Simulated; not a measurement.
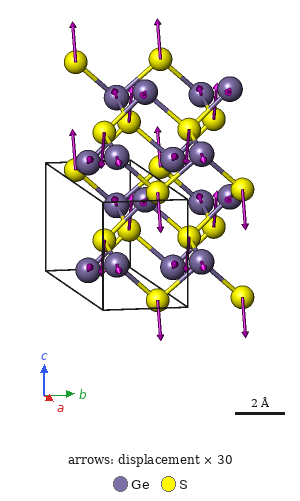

This is a relaxation of a crystal of GeS (set up in Pnma). The starting structure is drawn; purple arrows show the displacements (the part carried along by the change of the cell is left out), 30 times their true length.

The picture is a ball-and-stick view of the cell of the calculation, repeated 1 × 2 × 2 with one cell outlined, seen slightly off an axis.

Level of theory: DFT PBE, scalar-relativistic, plane waves, PAW. (plane-wave cutoff 420 eV; k-point mesh 4 × 8 × 6; occupations gaussian; smearing width 0.02 eV; no spin polarisation; cell and atoms relaxed; force threshold 0.005 eV/Å; at most 80 steps)

Q: Atoms of which element are displaced furthest, and by how much?

A: Sulfur: up to 0.058 Å, against 0.022 Å for germanium.

Q: Describe the change and its energy.

A: The largest moves relative to the cell, 0.058 Å, are those of S atoms. Largest moves by element: S 0.058 Å, Ge 0.022 Å. The volume changes by +0.3 %, with a 10.781 → 10.785 Å (0.0 %), b 3.603 → 3.665 Å (+1.7 %), c 4.523 → 4.458 Å (−1.4 %). Among the contacts that change: Ge–S 2.422 → 2.459 Å. The space group stays Pnma (No. 62). Over 6 accepted moves (7 points after the start) the energy falls by 4.5 meV per atom. The largest force component goes from 0.21 to 0.0025 eV/Å. Pressure: 1.66 GPa at the start and 0.00 GPa at the end. At 1 point the geometry stayed and the basis and grid were re-selected for the new cell (energy shift of less than 0.05 meV per atom at most each time).

Limits of the set-up: without a dispersion correction the spacing of layers or molecules that only dispersion holds together is unreliable.

Run time: a run of the PBE cell relaxation behind this (8 atoms in its input) needed 67 s (wall time) on 4 threads of Arm Neoverse V2, with a peak memory of 0.77 GiB. Launch command: `dft run input.yaml --threads 4 --pin off --max-ram 8192MiB --backend cpu --events-out ev --progress --plain --runs-dir out`. The host was shared, and the program was a development build.
